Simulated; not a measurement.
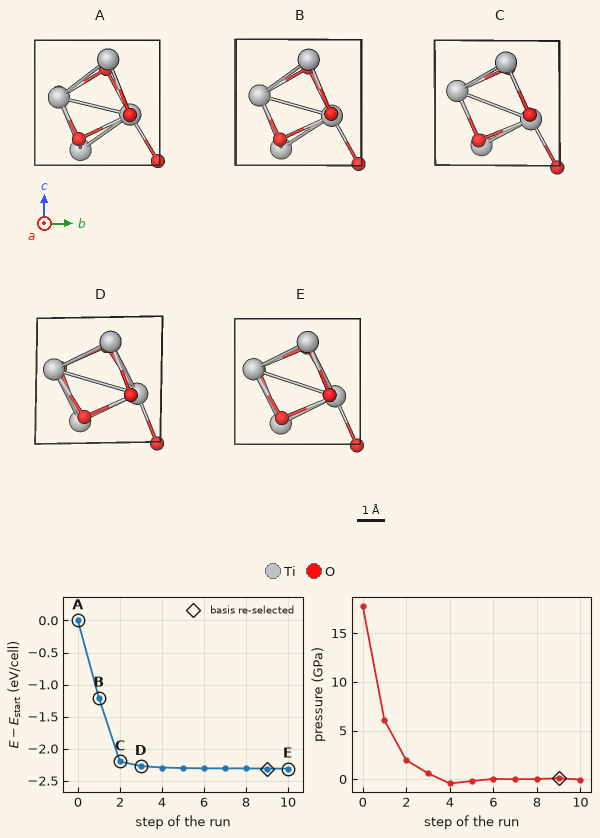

Frames of a relaxation of crystalline Ti4O5 (set up in P1), marked on the history of the run. Style: ball-and-stick. Shown: the cell of the calculation, reduced to other axes, along the a axis. Lengths and directions refer to the drawn axes.

Case: cure: more steps.

Method: DFT PBE, scalar-relativistic, plane waves, PAW. (plane-wave cutoff 420 eV; k-point mesh 6 × 6 × 6; occupations gaussian; smearing width 0.1 eV; no spin polarisation; cell and atoms relaxed; force threshold 0.005 eV/Å; at most 100 steps)

Q: Describe the path.

A: The run was cut off at its time limit before it had confirmed the relaxation, so the last structure need not be the relaxed one. The energy falls by 2.310 eV per cell of the calculation in 9 accepted moves (10 points after the start). Largest force component: 5 eV/Å at the start, 0.0016 eV/Å at the end. Pressure: 17.84 GPa at the start and −0.03 GPa at the end. At 1 point the geometry stayed and the basis and grid were re-selected for the new cell (energy shift of 4.1 meV per cell of the calculation at most each time). The largest move relative to the cell is that of a Ti atom, 0.34 Å along [0 −2 3]. By element the largest moves are Ti 0.34 Å, O 0.23 Å. The drawn cell changes as follows: a 4.151 → 4.165 Å (+0.4 %), b = c 5.115 → 5.133 Å (+0.3 %); the volume changes by +1.0 %. Some distances before and after: O–Ti 2.497 → 2.015 Å, Ti–Ti 2.756 → 3.210 Å, O–Ti 1.732 → 2.116 Å, O–Ti 1.754 → 2.092 Å. Bond angles that change, for instance: Ti–O–Ti 107.5° → 90.0°, Ti–O–Ti 161.6° → 177.7°, Ti–O–Ti 166.7° → 180.0°. The space group (tolerance 0.01 Å) goes from P1 (No. 1) to I4/m (No. 87). From step 0 to 1: an O atom moves most (0.13 Å), volume +1.9 %, energy −1.205 eV per cell of the calculation. From step 1 to 2: a Ti atom moves most (0.20 Å), volume −2.2 %, energy −0.994 eV per cell of the calculation. From step 2 to 3: Ti and O atoms move most (0.20 Å), volume +1.0 %, energy −71.7 meV per cell of the calculation. From step 3 to 10: O atoms move most (0.07 Å), volume +0.3 %, energy −39.4 meV per cell of the calculation.

Run time: the PBE cell relaxation behind this (9 atoms in its input) was stopped at its time limit after 11 min of wall time on 2 threads of Intel Xeon at 2.5 GHz (Skylake/Cascade Lake), with a peak memory of 0.65 GiB. Launch command: `dft run input.yaml --threads 2 --pin off --max-ram 5120MiB --backend cpu --events-out ev --progress --plain --runs-dir out`. The host was shared with other jobs. The program was a development build.
